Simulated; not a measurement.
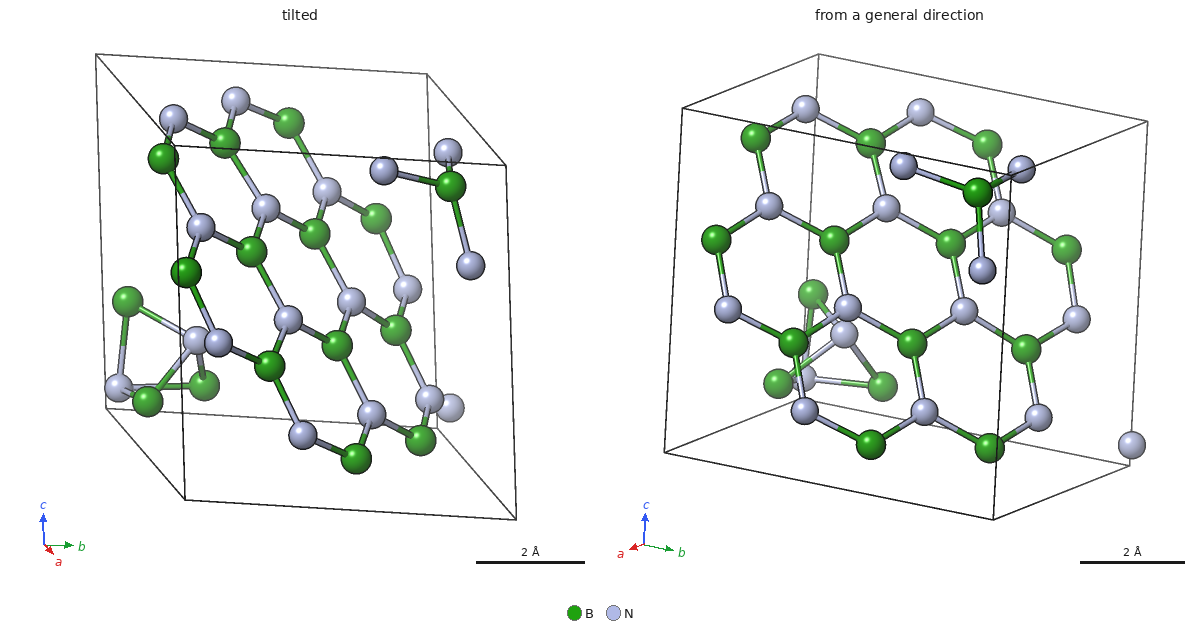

The image is a ball-and-stick drawing of a crystal, viewed slightly off an axis and from a general direction. The wireframe shows the supercell. The host is BN, in a cell of 32 sites, and the cell carries a charge of -2.

Name the defect and give its surroundings.

Answer. An interstitial nitrogen atom. It is bonded to three B in a trigonal pyramidal arrangement at about 1.6 Å.

Electronic-structure method: unnamed code, DFT PBE+D3(BJ), scalar-relativistic, plane waves, PAW. Parameters: plane waves to 420 eV, Brillouin-zone sampling on a 2×2×2 mesh, Gaussian smearing of 0.01 eV, collinear spins.

Is there a net spin in the supercell?

Answer. Yes, a net moment of 1.0 μB per cell in this solution.

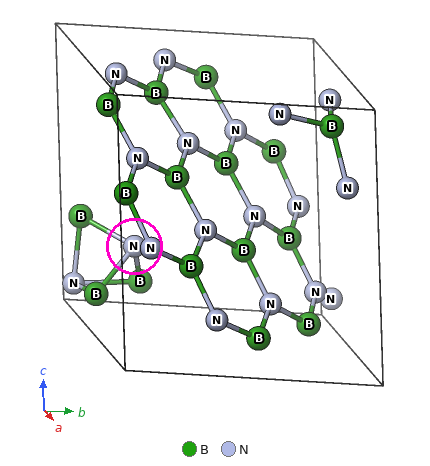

The same cell with a ring at the defect's site.

The atoms were relaxed in the host's cell with the program, DFT PBE+D3(BJ), scalar-relativistic, plane waves, PAW.

Time and hardware: the PBE+D3(BJ) relaxation behind this (33 atoms in its input) needed 98 s of wall time on 4 threads of Arm Neoverse V2, with a peak memory of 0.91 GiB. The machine was shared with other jobs. The program was a development build.
